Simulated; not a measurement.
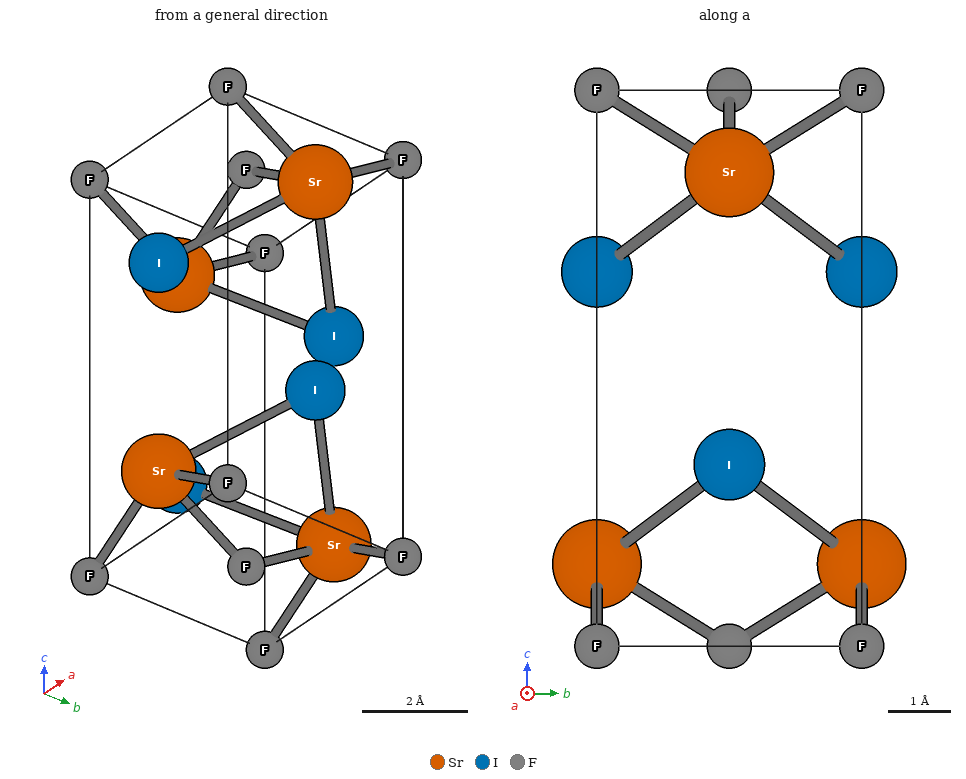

Ball-and-stick representation of a periodic structure, projected from a general direction and along the a axis. Atoms at the boundary of the conventional unit cell (the box) are drawn once for each face, edge or corner they touch.

Cell constants: a = 4.28 Å, b = 4.28 Å, c = 8.98 Å, α = 90.00°, β = 90.00°, γ = 90.00°.

The bonds drawn are F–Sr up to 3.17 Å, I–Sr up to 4.31 Å (cut-off distances).

The composition is SrIF.

### Determine the space group.

P4/nmm (No. 129), with Sr on 2c, I on 2c and F on 2a.

### Give the prototype.

PbFCl type.

The cell started as a structure listed in the Materials Project. Earlier steps of the study may have refined or changed the cell and positions. The program was used for an electronic-structure calculation on it.

Timing: the PBEsol single point behind this (6 atoms in its input) needed 1.8 s of wall time on 4 threads of Arm Neoverse V1, with a peak memory of 0.5 GiB. The host was shared, so the time is rough. The program was a development build.
